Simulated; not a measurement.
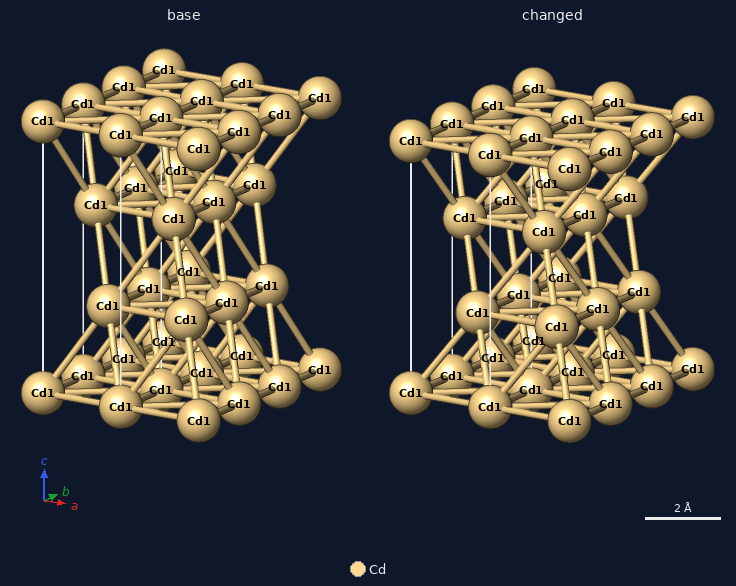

Left: a symmetric starting cell of Cd. Right: the same structure after one change, at the same scale. A ball-and-stick model of the conventional cell (3 times the calculation's cell), repeated 2 × 3 × 1 with one cell outlined, seen slightly off an axis. Lengths and directions refer to the drawn axes.

All numbers below come from DFT PBE, scalar-relativistic, plane waves, PAW. (plane-wave cutoff 420 eV; k-point mesh 18 × 18 × 18; occupations gaussian; smearing width 0.1 eV; no spin polarisation)

### Which change leads from the left to the right?

The cell is strained by −7.2 % along c and +1.8 % across it (volume −3.8 %), the atoms keeping their fractional coordinates. No relaxation follows. The starting cell wasn't computed here and needn't be at equilibrium, so the pressure needn't be due to the change alone.

### How do the computed properties respond?

The pressure is 5.6 GPa (not all of it need come from the change, since the unchanged cell can be under pressure at this level too). The principal stresses (compression positive) are 8.7 GPa along c and 4.0 GPa across it. All forces vanish by symmetry. Near-neighbour distances before and after: Cd–Cd 3.074 → 2.956 Å, Cd–Cd 3.216 → 3.274 Å. The space group stays R-3m (No. 166).

The PBE single point behind this took 18 s on one thread (processor not recorded). Launch command: `dft run input.yaml --threads 1 --pin off --max-ram 1331MiB --backend cpu --events-out ev --progress --plain --runs-dir out`. The program was a development build.
